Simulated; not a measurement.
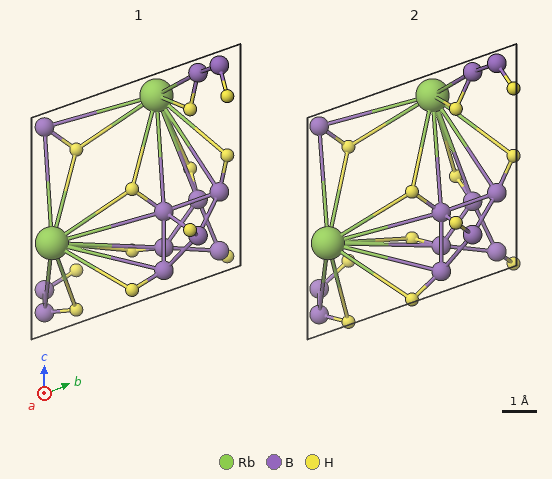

Two geometries of crystalline RbB₆H₆ (set up in Fm-3), drawn at one scale. One is the start of a relaxation, the other its converged end. Style: ball-and-stick. Shown: the cell of the calculation (origin shifted), along the a axis.

These are results of DFT, PBE, plane-wave PAW, default files, scalar-relativistic, not measurements. Set-up: plane-wave cutoff 420 eV; k-point mesh 5 × 5 × 5; occupations fermi dirac; smearing width 0.05 eV; no spin polarisation; atoms relaxed in a fixed cell; force threshold 0.02 eV/Å; at most 60 steps.

Question: Which geometry has the lower energy?

Answer: Structure 1 is the relaxed one. The largest moves, 0.40 Å, are those of H atoms. By element the largest moves are H 0.40 Å, B 0.07 Å. Rb stays in place. The cell doesn't change. Some distances before and after: H–Rb 3.137 → 2.979 Å, B–B 1.627 → 1.771 Å, B–Rb 3.546 → 3.509 Å, B–H 1.237 → 1.203 Å. The space group stays Fm-3 (No. 202). Over 4 geometry steps the energy falls by 119 meV per atom. The largest force component goes from 1.9 to 0.0086 eV/Å.

Time and hardware: a run of the calculation behind this (26 atoms in its input) needed 43 s of wall time on one thread of Arm Neoverse V2. The command was `dft run input.yaml --threads 1 --pin off --max-ram 2560MiB --backend cpu --events-out ev --progress --plain --runs-dir out`. The host was shared, so the time is rough. The program was a development build.
